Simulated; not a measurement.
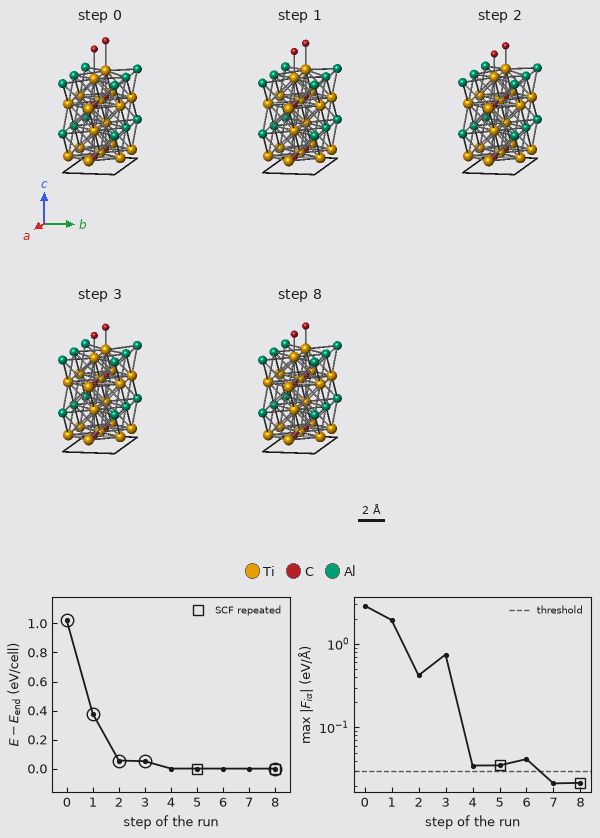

Frames of a constrained relaxation of a slab of composition Ti$_{6}$Al$_{2}$C$_{3}$ (cut from the Pm-3m phase), marked on the history of the run. The picture is a ball-and-stick view of the 2 × 1 repeat of the cell, outlined in the plane, without the vacuum, seen slightly off an axis.

Case: C put at a top Ti site. The slab is the (1 0 0) face of Ti3AlC with C on it. 5 atoms are held fixed.

Method: DFT PBEsol, scalar-relativistic, plane waves, PAW. Set-up: plane-wave cutoff 420 eV; k-point mesh 7 × 7 × 1; occupations gaussian; smearing width 0.1 eV; no spin polarisation; dipole correction; atoms relaxed in a fixed cell; force threshold 0.03 eV/Å; at most 70 steps.

> Describe the path.

After 6 accepted moves (8 points after the start) the energy has fallen by 1.021 eV per cell of the calculation. The largest force component goes from 2.9 to 0.022 eV/Å. 2 steps only repeated the SCF at the same geometry. The atom that moves furthest is a C atom (0.49 Å along the normal (−c)). By element the largest moves are C 0.49 Å, Al 0.19 Å, Ti 0.07 Å. The lattice vectors keep their values. Some distances before and after: C–Ti 2.360 → 1.804 Å, Al–Ti 2.825 → 2.920 Å, C–Ti 2.025 → 2.114 Å, Al–Ti 2.911 → 2.950 Å. Among the angles between lasting bonds that change: Ti–C–Ti 90.5° → 88.4°, Ti–C–Ti 89.5° → 91.6°, Ti–C–Ti 178.9° → 176.8°. The run may lie on a higher electronic state than the lowest, so the end point isn't shown to be the ground-state structure. The run took roughly 5 core-minutes on a shared host. From step 0 to 1: a C atom moves most (0.20 Å), energy −0.643 eV per cell of the calculation. From step 1 to 2: a C atom moves most (0.19 Å), energy −0.322 eV per cell of the calculation. From step 2 to 3: a C atom moves most (0.19 Å), energy −4.9 meV per cell of the calculation. From step 3 to 8: a C atom moves most (0.10 Å), energy −51.0 meV per cell of the calculation.

Limits of the set-up: the periodic images lie only 4.1 Å apart, so the values are limited by the cell's size.
